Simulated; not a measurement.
Cu: geometry relaxation (part 1 of 2)

The run: geometry relaxation of Cu (I4/mmm, 1 atom in the cell). Method and program: DFT PBEsol, scalar-relativistic, plane waves, PAW, no spin polarisation.

The structure derives from a Materials Project entry. It belongs to a series of runs on one base structure; here: relaxed functional: PBEsol.

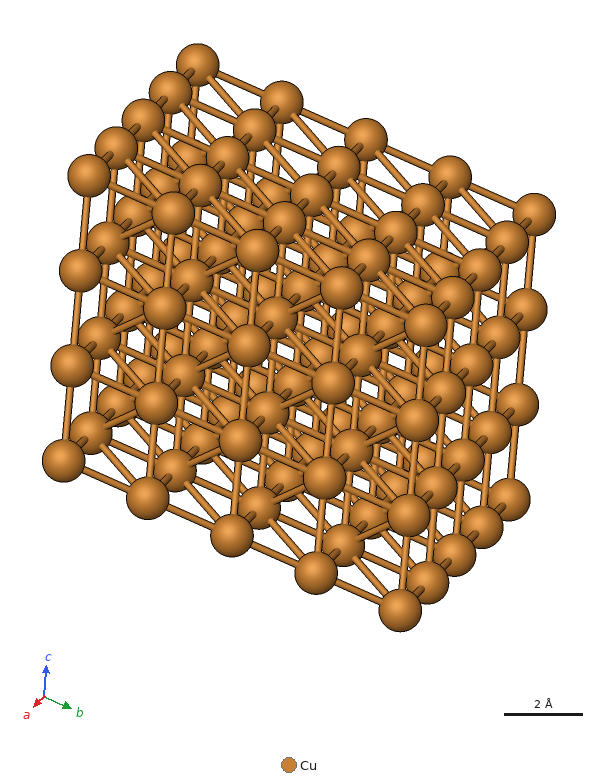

The starting structure (ball-and-stick view of the cell of the calculation, repeated 4 × 4 × 3, seen slightly off an axis). An atom can appear more than once, as a periodic image.

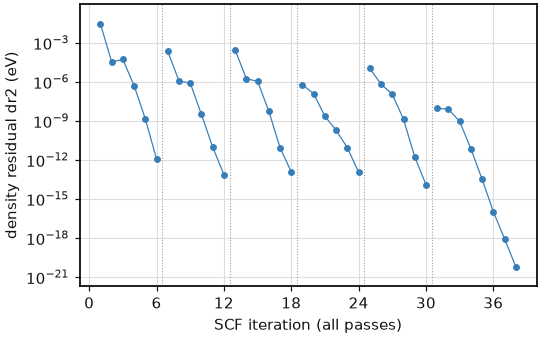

Convergence of the self-consistent field: density residual dr2 against the SCF iteration. The dotted lines part the SCF passes of the relaxation: geometry steps, rejected trials and re-solves on a re-selected basis. The 6 passes take 6 to 8 iterations each, 38 in all.

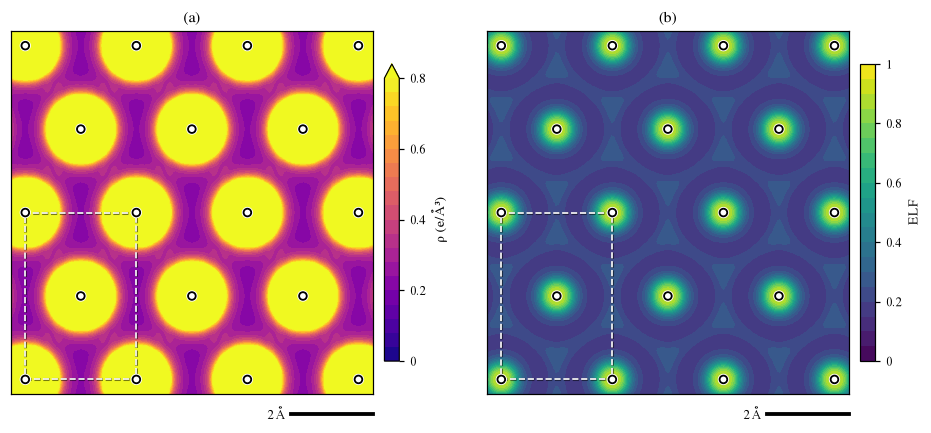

(a) valence charge density (pseudo); (b) electron localisation function on the (110) plane of the conventional cell. Circles mark the nuclei in the plane (Cu). Atoms in the plane: Cu. Cu–Cu (2.45 Å): ρ at the midpoint is about 0.31 e/Å³; the ELF is about 0.20 at the midpoint (no shared electron pair). Cu–Cu (2.72 Å): ρ is about 0.24 e/Å³ halfway; the ELF is about 0.25 at the midpoint (no localised pair between them). Away from the nuclei the density in this plane falls to 0.22 e/Å³ at its lowest. The strong features right at Cu lie inside the PAW spheres (semicore, d or f shells) and say nothing about bonding. The plotted fields are those of the smooth pseudo-waves, so they aren't physical inside the PAW spheres.

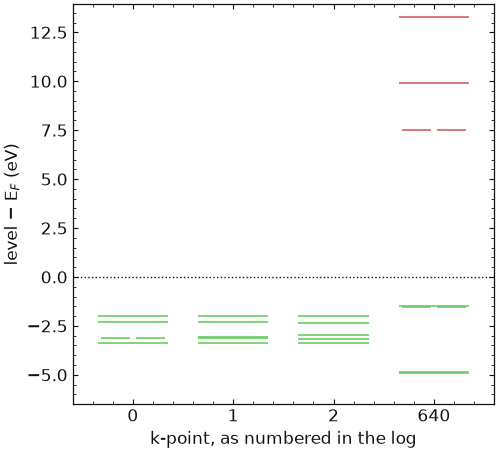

Kohn–Sham levels near the Fermi level (dotted) at the few k-points that the log prints; levels within 0.02 eV of each other stand side by side. The system is metallic on the full mesh.

These pictures come from the run below.

## Input file
```yaml
crystal:
  lattice:
    - [-1.44279332, 1.44279332, 1.37608145]
    - [1.44279332, -1.44279332, 1.37608145]
    - [1.44279332, 1.44279332, -1.37608145]
  atoms:
    - { symbol: Cu, position: [0.0, 0.0, 0.0] }
basis:
  ecutwfc: 420
kpoints:
  mp_grid: { grid: [20, 20, 20] }
hamiltonian:
  xc: pbesol
scf:
  occupations: { method: gaussian, width: 0.1 }
output:
  forces: true
  stress: true
  eigenvalues: true
  write_density: true
  write_potential: true
  elf: true
  volumetric_format: npy
relax:
  adjacent_minimum: "off"
  f_tol: 0.01
  max_steps: 60
  cell: { stress_tol: 0.05 }
```

Launched with:
```bash
dft run input.yaml --threads 1 --pin off --max-ram 2560MiB --backend cpu --events-out ev --progress --plain --runs-dir out
```

## Output
```
Engine: dft, aarch64-unknown-linux-gnu
Pseudopotentials: kind: paw
Pseudopotential: Cu, paw, valence charge 19, recommended cutoff 420 eV (normal), Cu.paw
Functional definition: PBEsol
  exchange = pbesol_x
  correlation = pbesol_c
Crystal: 1 atoms, lattice volume = 11.458 Å³
Basis set: ecut = 420 eV, 225 PW (Γ), exchange–correlation on 36×36×36 points (8 copies of the dense FFT grid, shifted against one another)
Bands: 14, of which v1, the nominal top of the filled ones, is band 10 counted from 1 (9 counted from 0)
Symmetry: 16 space group operations
Space group: I4/mmm (ITA 139), of the structure as read, at distance tolerance 2.3e-5 Å
k-points: 641 of 8000
Non-local potential: Cu, projectors of the file, l = 0: 3, l = 1: 2, l = 2: 3, l = 3: 1
PAW form: soft (Blöchl's): semilocal exchange-correlation on the pseudo side does not see the compensation charge
PAW frozen core: Cu, regenerated for the run's functional, and the local potential with it (the file was generated under x = pbe(κ = 0.804, μ = 0.2195149727645171), c = pbe(β = 0.06672455060314922))
PAW one-centre angular grid: Cu, 590 points (default); XC on 64 Gauss nodes
Initial density: superposition of atomic densities (neutral atoms: chi_scale 0, normalization atom), corrected by the library's trained network
Initial wavefunctions: pseudopotential atomic-orbital guess
Functional: x = pbesol(κ = 0.804, μ = 0.12345679012345678), c = pbesol(β = 0.046)
SCF iter   1: F=—  HF=-6588.739666 eV  |F-HF|=—  |Δ(HF+E_count)|=         —  Δρ=2.20e-2  dr2=2.88e-2  ethr=1.77e-3  ⟨swp⟩=5.4  Hψ=44940  notcnv=0
preconditioner: auto → none  [metal: Δε(μ)=0.038 eV  Ē_g=17.459 eV  σ=0.100 eV  W_gap=0.21  n_scr=0 (ndim 8)  ℏωp=36.4 eV  f_vac=0.000  D(μ)=0.42/eV (n_scr^D=0)]
SCF iter   2: F=—  HF=-6588.733050 eV  |F-HF|=—  |Δ(HF+E_count)|=   6.62e-3  Δρ=9.27e-4  dr2=3.34e-5  ethr=1.51e-4  ⟨swp⟩=2.9  Hψ=19436  notcnv=0  defer=251
SCF iter   3: F=—  HF=-6588.733050 eV  |F-HF|=—  |Δ(HF+E_count)|=   2.30e-7  Δρ=1.06e-3  dr2=5.25e-5  ethr=1.76e-7  ⟨swp⟩=2.0  Hψ=14843  notcnv=0  defer=251
SCF iter   4: F=—  HF=-6588.733082 eV  |F-HF|=—  |Δ(HF+E_count)|=   3.20e-5  Δρ=1.04e-4  dr2=5.03e-7  ethr=1.76e-7  ⟨swp⟩=1.0  Hψ=8711  notcnv=0  defer=251
iter 5 did not close the SCF: its close was put off for the readings that it lacked (scf_convergence_deferred on its scf_iter line)
SCF iter   5: F=-6588.733082 eV  HF=-6588.733082 eV  |F-HF|=6.61e-10  |Δ(HF+E_count)|=   1.97e-8  Δρ=5.27e-6  dr2=1.44e-9  ethr=2.65e-9  ⟨swp⟩=1.5  Hψ=10753  notcnv=0  defer=251
SCF iter   6: F=-6588.733082 eV  HF=-6588.733082 eV  |F-HF|=2.73e-12  |Δ(HF+E_count)|=   1.41e-9  Δρ=1.84e-7  dr2=1.16e-12  ethr=7.56e-12  ⟨swp⟩=5.8  Hψ=46542  notcnv=0
SCF 1 converged in 6 iterations: F = -6588.733082 eV  dr2 = 1.16e-12
  greatest PAW one-centre occupation: 1.000 electrons in one spin orbital (limit 2), on the Cu atom at site 0 (counted from 0), in its partial waves of l = 0
relax step   1: F+E_penalty+E_count = -6588.73308182 eV  Δ(F+E_penalty+E_count) = +0.000e0 eV  max|allowed force component| = 0.000e0 eV/Å  Δτ_max = 0.0000 Å  P = -1.424 GPa  Ω = 11.458 Å³  (6 SCF iters, dr2 threshold 1.00e-7 eV, accepted)
Crystal: 1 atoms, lattice volume = 11.408 Å³
Initial density: handed on by an earlier stage of this run
Initial wavefunctions: those handed on with the density
iter 1 solved again at ethr=1.16e-6 eV; its pass at ethr=3.10e-3 eV (dr2=2.21e-4 eV) is discarded
SCF iter   1: F=—  HF=-6588.733543 eV  |F-HF|=—  |Δ(HF+E_count)|=         —  Δρ=1.73e-3  dr2=2.17e-4  ethr=1.16e-6  ⟨swp⟩=2.6  Hψ=56658  notcnv=0
preconditioner: auto → none  [metal: Δε(μ)=0.015 eV  Ē_g=17.605 eV  σ=0.100 eV  W_gap=0.09  n_scr=0 (ndim 8)  ℏωp=36.5 eV  f_vac=0.000  D(μ)=0.43/eV (n_scr^D=0)]
SCF iter   2: F=—  HF=-6588.733501 eV  |F-HF|=—  |Δ(HF+E_count)|=   4.19e-5  Δρ=1.40e-4  dr2=1.16e-6  ethr=1.14e-6  ⟨swp⟩=2.3  Hψ=12508  notcnv=0
SCF iter   3: F=—  HF=-6588.733496 eV  |F-HF|=—  |Δ(HF+E_count)|=   4.56e-6  Δρ=9.37e-5  dr2=8.02e-7  ethr=6.11e-9  ⟨swp⟩=2.0  Hψ=14525  notcnv=0
iter 4 did not close the SCF: its close was put off for the readings that it lacked (scf_convergence_deferred on its scf_iter line)
SCF iter   4: F=-6588.733496 eV  HF=-6588.733496 eV  |F-HF|=8.83e-9  |Δ(HF+E_count)|=   2.19e-7  Δρ=1.13e-5  dr2=3.11e-9  ethr=4.22e-9  ⟨swp⟩=2.5  Hψ=12210  notcnv=0
iter 5 did not close the SCF: its close was put off for the readings that it lacked (scf_convergence_deferred on its scf_iter line)
SCF iter   5: F=-6588.733496 eV  HF=-6588.733496 eV  |F-HF|=1.55e-11  |Δ(HF+E_count)|=   1.29e-8  Δρ=3.23e-7  dr2=9.75e-12  ethr=1.64e-11  ⟨swp⟩=2.0  Hψ=15081  notcnv=0
SCF iter   6: F=-6588.733496 eV  HF=-6588.733496 eV  |F-HF|=2.73e-12  |Δ(HF+E_count)|=  2.73e-12  Δρ=3.05e-8  dr2=7.35e-14  ethr=1.00e-12  ⟨swp⟩=4.0  Hψ=37082  notcnv=0
SCF 2 converged in 6 iterations: F = -6588.733496 eV  dr2 = 7.35e-14
relax step   2: F+E_penalty+E_count = -6588.73349603 eV  Δ(F+E_penalty+E_count) = -4.142e-4 eV  max|allowed force component| = 0.000e0 eV/Å  Δτ_max = 0.0000 Å  P = -0.726 GPa  Ω = 11.408 Å³  energy of the carried Pulay correction = +3.646e-5 eV  (6 SCF iters, accepted)
Crystal: 1 atoms, lattice volume = 11.352 Å³
iter 1 solved again at ethr=1.54e-6 eV; its pass at ethr=3.10e-3 eV (dr2=2.92e-4 eV) is discarded
SCF iter   1: F=—  HF=-6588.733786 eV  |F-HF|=—  |Δ(HF+E_count)|=         —  Δρ=1.99e-3  dr2=2.82e-4  ethr=1.54e-6  ⟨swp⟩=2.2  Hψ=56557  notcnv=0
preconditioner: auto → none  [metal: Δε(μ)=0.012 eV  Ē_g=17.663 eV  σ=0.100 eV  W_gap=0.07  n_scr=0 (ndim 8)  ℏωp=36.6 eV  f_vac=0.000  D(μ)=0.42/eV (n_scr^D=0)]
SCF iter   2: F=—  HF=-6588.733729 eV  |F-HF|=—  |Δ(HF+E_count)|=   5.70e-5  Δρ=1.85e-4  dr2=1.74e-6  ethr=1.48e-6  ⟨swp⟩=2.4  Hψ=12614  notcnv=0
SCF iter   3: F=—  HF=-6588.733725 eV  |F-HF|=—  |Δ(HF+E_count)|=   4.12e-6  Δρ=1.15e-4  dr2=1.10e-6  ethr=9.14e-9  ⟨swp⟩=2.1  Hψ=14485  notcnv=0
iter 4 did not close the SCF: its close was put off for the readings that it lacked (scf_convergence_deferred on its scf_iter line)
SCF iter   4: F=-6588.733725 eV  HF=-6588.733725 eV  |F-HF|=1.34e-8  |Δ(HF+E_count)|=   2.77e-7  Δρ=1.45e-5  dr2=5.55e-9  ethr=5.77e-9  ⟨swp⟩=2.4  Hψ=11984  notcnv=0
iter 5 did not close the SCF: its close was put off for the readings that it lacked (scf_convergence_deferred on its scf_iter line)
SCF iter   5: F=-6588.733725 eV  HF=-6588.733725 eV  |F-HF|=1.09e-11  |Δ(HF+E_count)|=   1.87e-8  Δρ=3.88e-7  dr2=8.80e-12  ethr=2.92e-11  ⟨swp⟩=2.0  Hψ=15071  notcnv=0
SCF iter   6: F=-6588.733725 eV  HF=-6588.733725 eV  |F-HF|=1.82e-12  |Δ(HF+E_count)|=  9.09e-12  Δρ=4.21e-8  dr2=1.20e-13  ethr=1.00e-12  ⟨swp⟩=4.0  Hψ=37924  notcnv=0
SCF 3 converged in 6 iterations: F = -6588.733725 eV  dr2 = 1.20e-13
relax step   3: F+E_penalty+E_count = -6588.73372498 eV  Δ(F+E_penalty+E_count) = -2.289e-4 eV  max|allowed force component| = 0.000e0 eV/Å  Δτ_max = 0.0000 Å  P = +0.101 GPa  Ω = 11.352 Å³  energy of the carried Pulay correction = +7.780e-5 eV  (6 SCF iters, accepted)
Crystal: 1 atoms, lattice volume = 11.351 Å³
iter 1 solved again at ethr=9.03e-9 eV; its pass at ethr=3.10e-3 eV (dr2=1.72e-6 eV) is discarded
```

Timing: the PBEsol cell relaxation behind this took 39 s of wall time on one thread of Arm Neoverse V2, with a peak memory of 0.4 GiB. The host was shared with other jobs. The program was a development build.
